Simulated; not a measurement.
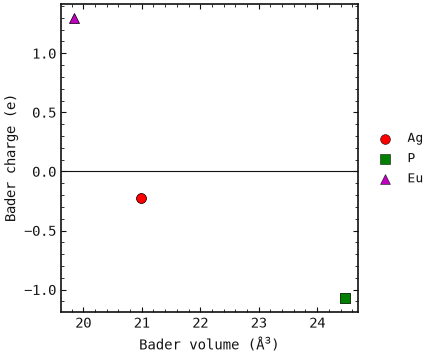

Bader charges of the atoms (positive: electrons lost), against the volumes of their basins.

Input of the run:

```
crystal:
  lattice:
    - [4.34897429, 0.0, 0.0]
    - [-2.17448714, 3.76632058, 0.0]
    - [0.0, 0.0, 7.97262476]
  atoms:
    - { symbol: Ag, position: [0.3333, 0.6667, 0.75] }
    - { symbol: Ag, position: [0.6666, 0.3333, 0.25] }
    - { symbol: P, position: [0.3333, 0.6667, 0.25] }
    - { symbol: P, position: [0.6666, 0.3333, 0.75] }
    - { symbol: Eu, position: [0.0, 0.0, 0.0], spin: 7.0 }
    - { symbol: Eu, position: [0.0, 0.0, 0.5], spin: 7.0 }
kpoints:
  mp_grid: { grid: [6, 6, 3], shift: [0, 0, 0] }
  band_path:
    path:
      - [0.0, 0.0, 0.0]
      - [0.50000008, -1.1e-07, 0.0]
      - [0.33333339, 0.33333317, 0.0]
      - [0.0, 0.0, 0.0]
      - [0.0, 0.0, 0.5]
      - [0.50000008, -1.1e-07, 0.5]
      - [0.33333339, 0.33333317, 0.5]
      - [0.0, 0.0, 0.5]
      - [0.50000008, -1.1e-07, 0.5]
      - [0.50000008, -1.1e-07, 0.0]
      - [0.33333339, 0.33333317, 0.5]
    npoints: 7
magnetization:
  spin_polarized: true
scf:
  occupations: { method: fermi_dirac }
  lower_state_search: "off"
  max_iter: 200
hamiltonian:
  pseudopotentials: { kind: paw }
  xc: pbe
  hubbard: { projectors: atomic, sites: [{ species: Eu, l: f, u_eff: 3.9 }] }
basis:
  ecutwfc: 420
  fft_grid_basis: typed
output:
  forces: true
  stress: true
  eigenvalues: true
  bader: true
  populations: true
  elf: true
  write_potential: true
  volumetric_format: npy
  dos:
    e_range: [-12, 8]
    de: 0.05
    projected: { site_lists: { Ag: [Ag], Eu: [Eu], P: [P] } }
  write_density: true
checkpoint:
  read: saved_state
```

Launched with:
```bash
dft run input.yaml --threads 1 --pin off --max-ram 2560MiB --backend cpu --events-out ev --progress --plain --runs-dir out
```

What are the charges by element?

Answer. The Bader charges are Eu +1.30 e, Ag −0.23 e and P −1.07 e. Summed over the cell, Eu gives up most (2.6 e) and P takes most (2.1 e).

Which atoms take the most room?

Answer. P has the largest basins, 24.5 Å³ on average, and Eu the smallest, 19.9 Å³.

Spin-orbit coupling is left out, which matters for Eu.

Cost: the run behind this (6 atoms in its input) needed 5.1 min on one thread of Arm Neoverse N1, with a peak memory of 1.1 GiB. The host was shared, so the time is rough. The program was a development build.
